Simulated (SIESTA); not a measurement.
# A series of single points on MgS

System: MgS (4 atoms in the cell).
Method: Kohn-Sham DFT of a periodic cell, PBEsol, PseudoDojo 0.4 standard, converted to PSML, no spin polarisation (SIESTA 5.4.2).

The 7 runs differ only in the geometry, by an even scaling of the cell at fixed fractional positions. The structure derives from a Materials Project entry.

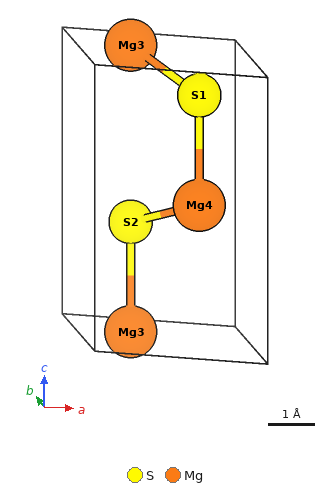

Figure 1. The structure of run 4 (ball-and-stick view of the cell of the calculation, seen slightly off an axis; atoms are numbered from 1 in the order of the input). An atom can appear more than once, as a periodic image.

**Input of run 4**
```
SystemName                      MgS
SystemLabel                     MgS
NumberOfSpecies                 2
NumberOfAtoms                   4
%block ChemicalSpeciesLabel
  1  16 S
  2  12 Mg
%endblock ChemicalSpeciesLabel

LatticeConstant                 1.0 Ang
%block LatticeVectors
     4.0346224068     0.0000000000     0.0000000000
    -2.0173112034     3.4940854990     0.0000000000
     0.0000000000     0.0000000000     6.4322941800
%endblock LatticeVectors
AtomicCoordinatesFormat         Fractional
%block AtomicCoordinatesAndAtomicSpecies
     0.6666666667     0.3333333333     0.8792441500  1  S
     0.3333333333     0.6666666667     0.3792441500  1  S
     0.3333333333     0.6666666667     0.9957548500  2  Mg
     0.6666666667     0.3333333333     0.4957548500  2  Mg
%endblock AtomicCoordinatesAndAtomicSpecies

%block kgrid.MonkhorstPack
    8   0   0  0.0
    0   8   0  0.0
    0   0   4  0.0
%endblock kgrid.MonkhorstPack
XC.Functional                   GGA
XC.Authors                      PBEsol
PAO.BasisSize                   DZP
PAO.EnergyShift                 0.003 Ry
Mesh.Cutoff                     800 Ry
OccupationFunction              FD
ElectronicTemperature           0.05 eV
MaxSCFIterations                120
SCF.MustConverge                false
SCF.Mixer.Method                Pulay
SCF.Mixer.Weight                0.25
SCF.Mixer.History               8
SCF.DM.Tolerance                5.0e-05
SCF.H.Tolerance                 1.0e-03 eV
WriteForces                     true
Charge.Mulliken                 end
%block PAO.Basis
  Mg 4
  n=2 0 2
    2.604 0.000
  n=3 0 2
    8.229 0.000
  n=2 1 2
    2.943 0.000
  n=3 1 1
    8.229
%endblock PAO.Basis
```

Command:
```bash
siesta MgS.fdf > MgS.out 2>&1
```

Run 5 differs from it as follows:
```diff
-     4.0346224068     0.0000000000     0.0000000000
-    -2.0173112034     3.4940854990     0.0000000000
-     0.0000000000     0.0000000000     6.4322941800
+     4.0613425392     0.0000000000     0.0000000000
+    -2.0306712696     3.5172258124     0.0000000000
+     0.0000000000     0.0000000000     6.4748933962
```

**Results, with one run withheld**

| run | volume per atom (Å³) | free energy per atom, from the lowest run given (meV) | pressure (GPa) | gap on the mesh (eV) |
| --- | --- | --- | --- | --- |
| 1 | 21.309 | 29.92 | 5.63 | 3.56 |
| 2 | 21.763 | 16.22 | 4.08 | 3.46 |
| 3 | 22.216 | 6.75 | 2.66 | 3.35 |
| 4 | 22.670 | 1.07 | 1.37 | 3.26 |
| 5 | 23.123 | ? | ? | ? |
| 6 | 23.576 | 0.00 | −0.85 | 3.07 |
| 7 | 24.030 | 3.77 | −1.80 | 2.98 |

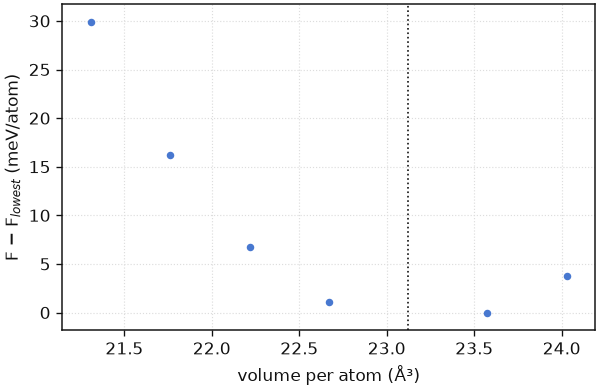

Figure 2. Free energy per atom of the runs given; the dotted line marks run 5.

Fit the runs given and predict run 5.

A cubic polynomial in V^(−2/3) (the Birch–Murnaghan form), fitted to the 6 runs given, misses them by at most 0.05 meV per atom. With x = V^(−2/3) − 0.12525 Å⁻², it reads F = 2.1486 + 2785.8 x + 6.0325e+05 x² + 4.0507e+05 x³ (meV per atom). At run 5 it gives −1.03 meV per atom, and the run itself gives −1.13. The slope of the fit gives a pressure −dF/dV of 0.19 GPa there, and the run prints 0.21 GPa. The fit has its minimum at 23.200 Å³ per atom, where V d²F/dV² gives 55.7 GPa. Cell shape and fractional positions are held, so this is the stiffness under even scaling; the relaxed bulk modulus wasn't computed. The gap on the mesh goes, without turning, from 3.56 eV in run 1 to 2.98 eV in run 7; run 5 has 3.16 eV. These are gaps of this functional on this mesh, which can miss the band edges; they aren't the measured gap.

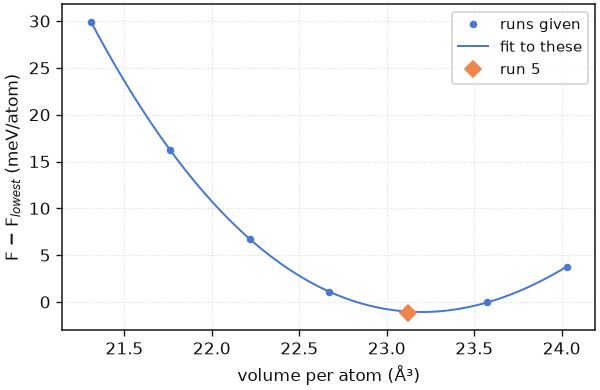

Figure 3. The fit and the withheld run.

**Some lines of the output (run 5)**
```
[...]
outcell: Cell volume (Ang**3)        :     92.4916
stepf: Fermi-Dirac step function
siesta: Etot    =     -3830.287889
siesta: FreeEng =     -3830.287889
        iscf     Eharris(eV)        E_KS(eV)     FreeEng(eV)     dDmax    Ef(eV) dHmax(eV)
siesta: E_KS(eV) =            -3831.3251
siesta: E_KS - E_eggbox =     -3831.3251
siesta: Etot    =     -3831.325091
siesta: FreeEng =     -3831.325091
siesta:         Fermi =      -5.056378
siesta: Cell volume =         92.491643 Ang**3
    Orbital volume contribution        =           3.238426 eV
```

Notes: Points of doubt noted for this run: mulliken charges of long orbitals. With a small basis of atomic orbitals these values can differ much from converged plane-wave results.

Time and hardware: 7 timed runs behind this (PBEsol single point; inputs of 4 atoms) took 32 to 38 s of wall time each (median 33 s), on one thread of Arm Neoverse V1. Launch command of the longest: `siesta < MgS.fdf > MgS.out 2>&1`. The hosts were shared with other jobs.
